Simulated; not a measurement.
**A series of single points on GaP**

System: GaP (F-43m, 2 atoms in the cell).
Method: Kohn-Sham DFT of a periodic cell, PBE, built-in PAW, no spin polarisation.

The 5 runs differ only in the geometry, by an even scaling of the cell at fixed fractional positions. The structure derives from an entry of the Crystallography Open Database.

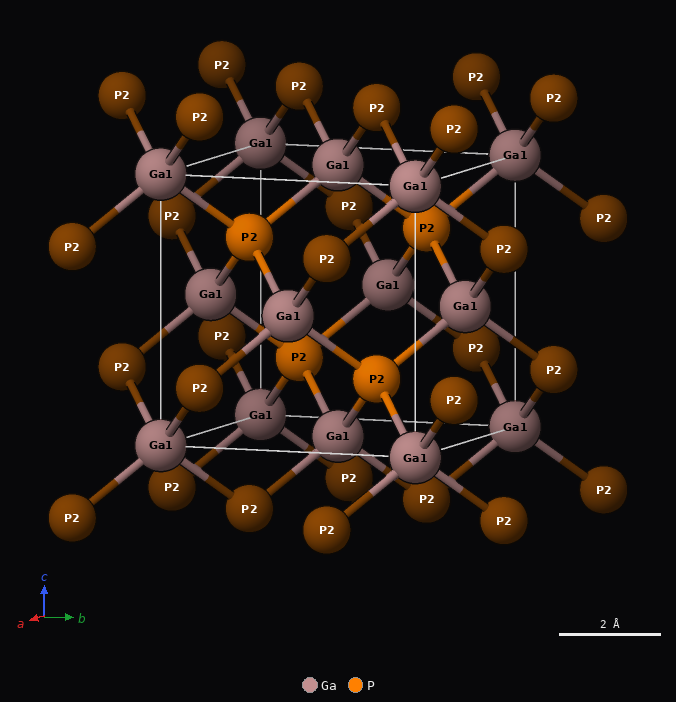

Figure 1. The structure of run 3 (ball-and-stick view of the cell 4 times as large as that of the calculation, set on its symmetry axes, seen slightly off an axis; neighbours outside the cell are drawn fainter; atoms are numbered from 1 in the order of the input).

### Input of run 3
```yaml
crystal:
  lattice:
    - [0.0, 2.72525, 2.72525]
    - [2.72525, 0.0, 2.72525]
    - [2.72525, 2.72525, 0.0]
  atoms:
    - { symbol: Ga, position: [0.0, 0.0, 0.0] }
    - { symbol: P, position: [0.75, 0.75, 0.75] }
hamiltonian:
  xc: pbe
  pseudopotentials: { kind: paw }
kpoints:
  mp_grid: { grid: [8, 8, 8] }
scf:
  occupations: { method: fermi_dirac, width: 0.05 }
output:
  forces: true
  stress: true
  eigenvalues: true
```

Command:
```bash
dft run input.yaml --threads 1 --pin off --max-ram 2560MiB --backend cpu --events-out ev --progress --plain --runs-dir out
```

Run 4 differs from it as follows:
```diff
-    - [0.0, 2.72525, 2.72525]
-    - [2.72525, 0.0, 2.72525]
-    - [2.72525, 2.72525, 0.0]
+    - [0.0, 2.7611126653, 2.7611126653]
+    - [2.7611126653, 0.0, 2.7611126653]
+    - [2.7611126653, 2.7611126653, 0.0]
```

### Results, with one run withheld

| run | volume per atom (Å³) | free energy per atom, from the lowest run given (meV) | pressure (GPa) | gap on the mesh (eV) |
| --- | --- | --- | --- | --- |
| 1 | 19.026 | 42.28 | 8.73 | 1.52 |
| 2 | 19.431 | 23.18 | 6.43 | 1.57 |
| 3 | 20.240 | 0.96 | 2.51 | 1.64 |
| 4 | 21.050 | ? | ? | ? |
| 5 | 21.455 | 0.00 | −2.01 | 1.35 |

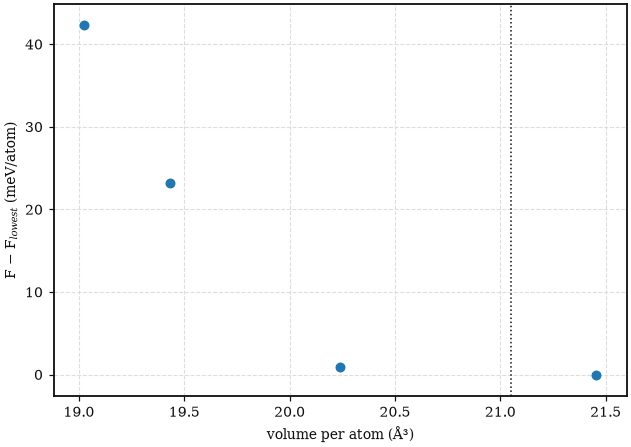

Figure 2. Free energy per atom of the runs given; the dotted line marks run 4.

Fit the runs given and predict run 4.

A quadratic polynomial in V^(−2/3) (the Birch–Murnaghan form), fitted to the 4 runs given, misses them by at most 0.04 meV per atom. With x = V^(−2/3) − 0.13571 Å⁻², it reads F = 5.4709 + 4960.2 x + 6.5811e+05 x² (meV per atom). At run 4 it gives −3.48 meV per atom, and the run itself gives −3.40. The slope of the fit gives a pressure −dF/dV of −0.68 GPa there, and the run prints −0.66 GPa. The fit has its minimum at 20.865 Å³ per atom, where V d²F/dV² gives 78.2 GPa: the bulk modulus at this level, since symmetry fixes the shape and the positions. The gap on the mesh lies between 1.35 eV (run 5) and 1.64 eV (run 3); run 4 has 1.51 eV. These are gaps of this functional on this mesh, which can miss the band edges; they aren't the measured gap.

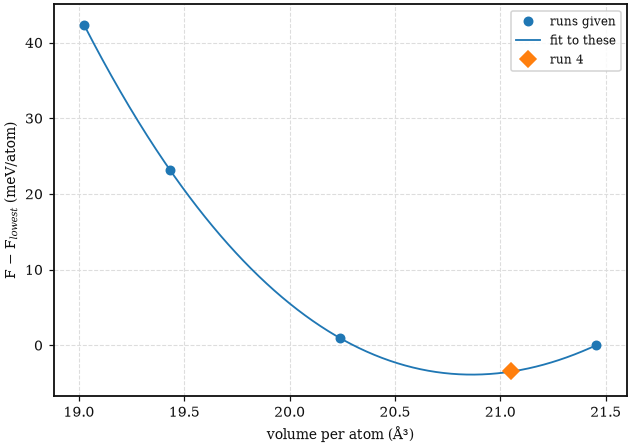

Figure 3. The fit and the withheld run.

### Output, shortened to warnings, some set-up lines, iterations and results (run 4)
```
Basis set: ecut = 420 eV, 869 PW (Γ), exchange–correlation on 54×54×54 points (8 copies of the dense FFT grid, shifted against one another)
Symmetry: 24 space group operations
k-points: 29 of 512 (time reversal used)
Initial density: superposition of atomic densities (neutral atoms: chi_scale 0, normalization atom), corrected by the library's trained network
[...]
SCF iter   1: F=—  HF=-4539.557476 eV  |F-HF|=—  |Δ(HF+E_count)|=         —  Δρ=1.57e-3  dr2=1.46e-3  ethr=1.77e-3  ⟨swp⟩=6.2  Hψ=2449  notcnv=0
SCF iter   2: F=—  HF=-4539.556723 eV  |F-HF|=—  |Δ(HF+E_count)|=   7.53e-4  Δρ=1.16e-3  dr2=4.23e-4  ethr=8.10e-6  ⟨swp⟩=2.2  Hψ=932  notcnv=0
SCF iter   3: F=—  HF=-4539.556565 eV  |F-HF|=—  |Δ(HF+E_count)|=   1.57e-4  Δρ=3.47e-4  dr2=5.11e-5  ethr=2.35e-6  ⟨swp⟩=2.1  Hψ=616  notcnv=0
SCF iter   4: F=—  HF=-4539.556615 eV  |F-HF|=—  |Δ(HF+E_count)|=   4.95e-5  Δρ=1.07e-4  dr2=3.87e-6  ethr=2.84e-7  ⟨swp⟩=2.9  Hψ=654  notcnv=0
SCF iter   5: F=—  HF=-4539.556619 eV  |F-HF|=—  |Δ(HF+E_count)|=   4.05e-6  Δρ=2.83e-5  dr2=3.50e-7  ethr=2.15e-8  ⟨swp⟩=2.0  Hψ=642  notcnv=0
SCF iter   6: F=-4539.556620 eV  HF=-4539.556619 eV  |F-HF|=1.58e-8  |Δ(HF+E_count)|=   3.98e-7  Δρ=1.02e-5  dr2=2.59e-8  ethr=5.56e-10  ⟨swp⟩=7.0  Hψ=2007  notcnv=0
SCF 1 converged in 6 iterations: F = -4539.556620 eV  dr2 = 2.59e-8
SCF converged after 6 iterations
Free energy (F): -4539.556620 eV
Harris-Foulkes:  -4539.556619 eV  (|F-HF|=1.58e-8)
Internal energy: -4539.556619 eV  (E = F + TS)
E sigma→0 (E₀):  -4539.556619 eV
Fermi energy:    7.356470 eV
--- Per-component energies (eV) ---
  E_band       = -65.357705
  E_kinetic    = 185.110904
  E_local      = -2226.642380  (includes V_loc(G=0)·N_el)
  E_nonlocal   = 458.826054
  E_hartree    = 1027.523323
  E_xc         = -130.168281
  E_vxc        = -118.220699  (∫ρ·V_xc dr)
  E_paw        = -2558.610450  (= ΣΔE_a)
  E_vpaw       = -419.471260  (= ΣTr[D̂ρ^β])
  E_aug_tail   = -0.000112  (compensation charges beyond the density's cutoff)
  E_ewald      = -1295.595677
  E_smearing   = -0.000000  (= −TS)
  E_closure    = 0.000000  (closes the sum)
  Σ components = -4539.556620   (vs F -4539.556620, Δ=0.00e0)
--- Forces (eV/Å), atoms counted from 1 ---
  atom   1  Ga    -0.00000000    -0.00000000    -0.00000000
  atom   2  P      0.00000000    -0.00000000     0.00000000
  max |Σ_I F_I| component: 9.25e-17 eV/Å
--- Stress (GPa, compression-positive) ---
       -0.662304      -0.000000      -0.000000
        0.000000      -0.662304       0.000000
        0.000000       0.000000      -0.662304
  P = ⅓ Tr σ = -0.6623 GPa (-6.623 kbar)
```

Timing: 5 timed runs behind this (PBE single point; inputs of 2 atoms) needed 1.3 to 1.6 s of wall time each (median 1.4 s), on one thread of Intel Xeon at 2.3 GHz. The hosts were shared with other jobs. The program was a development build.
